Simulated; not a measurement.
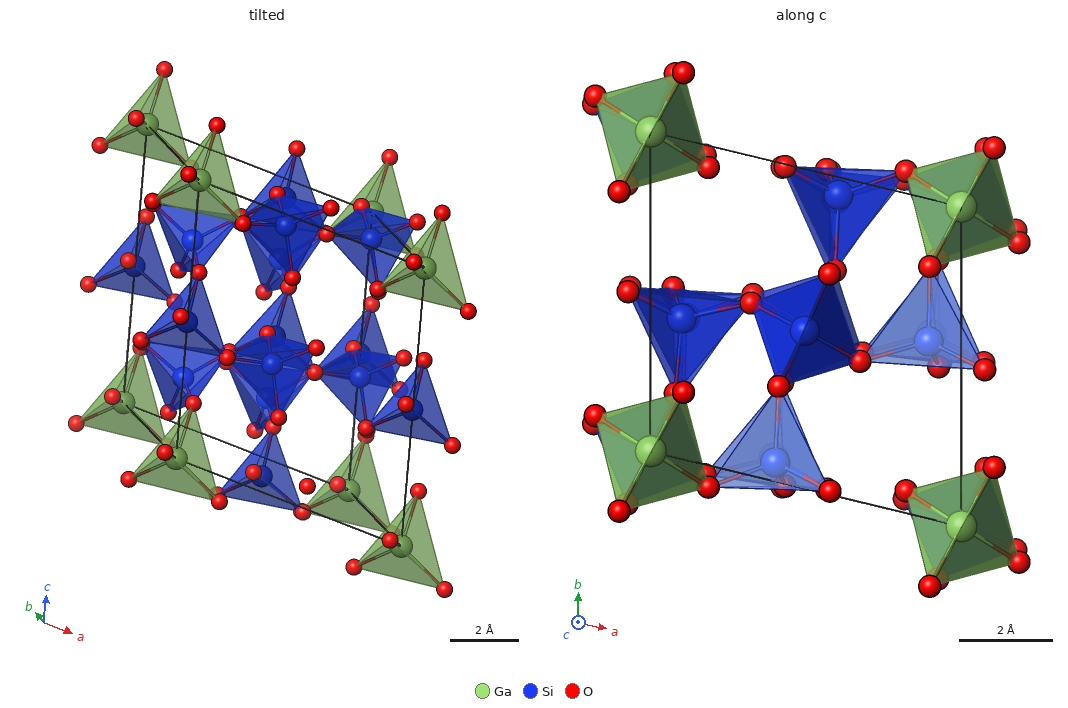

This polyhedral model is shown slightly off an axis and along the c axis. The cell (the run's own, in a reduced setting) is outlined; an atom on or near a face, edge or corner is repeated at each equivalent position. A few atoms beyond the faces are included.

Cell parameters: a = 7.31 Å, b = 7.31 Å, c = 9.83 Å, α = 109.65°, β = 109.65°, γ = 95.47°.

Bonds shown: Ga–O up to 2.44 Å, O–Si up to 2.05 Å (cut-off distances).

The composition is GaSi$_{11}$O$_{24}$.

Q: What lies around Si?

A: Each Si has four O in a tetrahedral arrangement at about 1.6 Å.

Q: What are the neighbours of Ga?

A: Each Ga has four O in a tetrahedral arrangement at about 1.8 Å.

Q: What extended units do the bonds make?

A: The bonds build a three-dimensional framework.

Q: How do the coordination polyhedra connect to each other, and what are they?

A: The polyhedra are GaO4 tetrahedra and SiO4 tetrahedra; they share corners.

Starting structure: a structure as deposited in the Crystallography Open Database, repeated into a supercell with a point defect put in. The atoms were relaxed in a fixed cell with DFT, PBE, plane-wave PAW, scalar-relativistic.

Timing: the run behind this (36 atoms in its input) took 28 min on 4 threads of Arm Neoverse N1, with a peak memory of 3.2 GiB. Launch command: `dft run input.yaml --threads 4 --pin off --max-ram 10240MiB --backend cpu --events-out ev --progress --plain --runs-dir out`. The host was shared, so the time is rough. The program was a development build.
